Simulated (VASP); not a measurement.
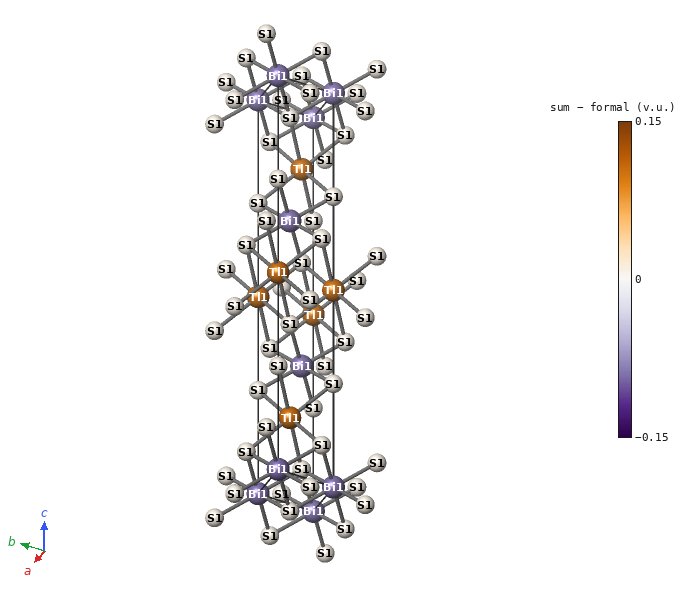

Atoms of TlBiS₂ in space group R-3m coloured by their computed bond-valence sum less the size of their formal valence (view from a free direction).

Bond valence s = exp((R0 − d)/b), R0 fitted to published crystal structures with b = 0.37 Å; R0 in Å: Bi3+–S 2.563; Tl+–S 2.538.

Source of the atomic positions: an entry of the Crystallography Open Database, as set up for an electronic-structure calculation.

```xyz
12
Lattice="4.1041 0.0000 0.0000 -2.0521 3.5543 0.0000 0.0000 0.0000 21.8720" Properties=species:S:1:pos:R:3 pbc="T T T"
Bi    0.0000    0.0000    0.0000
Tl    2.0521    1.1848   18.2267
S     0.0000    0.0000   16.1328
S     0.0000    2.3695   20.3205
Bi    2.0521    1.1848    7.2907
Tl    0.0000    2.3695    3.6453
S     2.0521    1.1848    1.5515
S     0.0000    0.0000    5.7392
Bi    0.0000    2.3695   14.5813
Tl    0.0000    0.0000   10.9360
S     0.0000    2.3695    8.8421
S     2.0521    1.1848   13.0299
```

Site labels: Bi1 at 0.000, 0.000, 0.000; Tl1 at 0.667, 0.333, 0.833; S1 at 0.000, 0.000, 0.738.

**Give the sums of all sites.**

| site | x, y, z | formal valence | bond-valence sum | difference |
| --- | --- | --- | --- | --- |
| Bi1 | 0.000, 0.000, 0.000 | +3 | 2.91 | -0.09 |
| Tl1 | 0.667, 0.333, 0.833 | +1 | 1.11 | 0.11 |
| S1 | 0.000, 0.000, 0.738 | −2 | 2.01 | 0.01 |

**Is the structure strained by this measure?**

The global instability index (root mean square of the differences over all atoms) is 0.07 v.u.: little strain. The cell was not relaxed for this table, and a volume that is off by a few per cent shifts all sums together.

Cost: the PBE single point behind this (4 atoms in its input) needed 8.9 min on one MPI rank of Intel Xeon Platinum 8488C (Sapphire Rapids). Command: `mpirun -np 1 vasp_std > vasp.out`. The host was shared with other jobs, which can slow a run.
